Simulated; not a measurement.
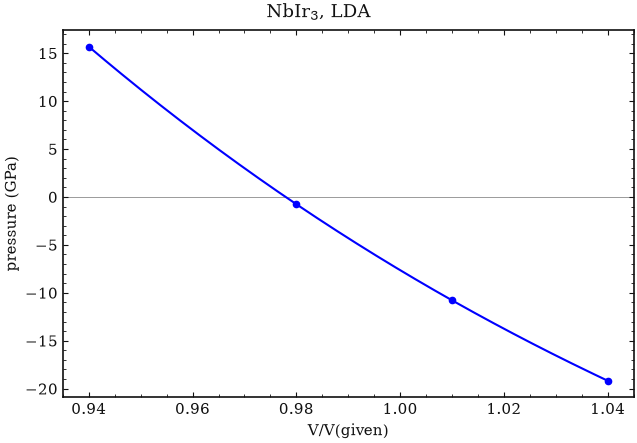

The figure shows the pressure against V/V(given) for NbIr₃, space group Pm-3m (No. 221).

Starting cell:
```cif
data_structure
_symmetry_space_group_name_H-M 'P 1'
_symmetry_Int_Tables_number 1
_cell_length_a 3.8900
_cell_length_b 3.8900
_cell_length_c 3.8900
_cell_angle_alpha 90.000
_cell_angle_beta 90.000
_cell_angle_gamma 90.000
_cell_volume 58.86
loop_
_atom_site_label
_atom_site_type_symbol
_atom_site_fract_x
_atom_site_fract_y
_atom_site_fract_z
_atom_site_occupancy
Nb1 Nb 0.00000 0.00000 0.00000 1
Ir1 Ir 0.00000 0.50000 0.50000 1
Ir2 Ir 0.50000 0.00000 0.50000 1
Ir3 Ir 0.50000 0.50000 0.00000 1
```

Calculation: periodic Kohn-Sham DFT of a crystal at fixed atoms, scaled to the stated factor times the given cell; pressure positive in compression. Level: LDA.

method all-electron PAW; relativity scalar; k mesh 9×9×9; occupations Fermi–Dirac; smearing width 0.03 eV; nucleus Gaussian.

V(given) is 14.72 Å³/atom.

From this curve and the settings, what does the calculation give for the largest field gradient Vzz at the same points?

The largest field gradient Vzz rises from −2.473 1e21 V/m² at V/V(given) 0.94 to −0.767 1e21 V/m² at 1.04.

| V/V(given) | largest field gradient Vzz (1e21 V/m²) |
| --- | --- |
| 0.94 | −2.473 |
| 0.98 | −1.692 |
| 1.01 | −1.195 |
| 1.04 | −0.767 |

Keep in mind: field gradient without spin-orbit coupling on heavy atoms; no gap: field gradients move with the k mesh; no spin-orbit coupling on heavy atoms.

Run times: 4 timed runs behind this (inputs of 4 atoms) needed 24 to 25 s of wall time each, on one thread of Arm Neoverse V2. Launch command: `dft run input.yaml --threads 1 --pin off --max-ram 4096MiB --backend cpu --events-out ev --progress --plain --runs-dir out`. The hosts were shared, and the program was a development build.
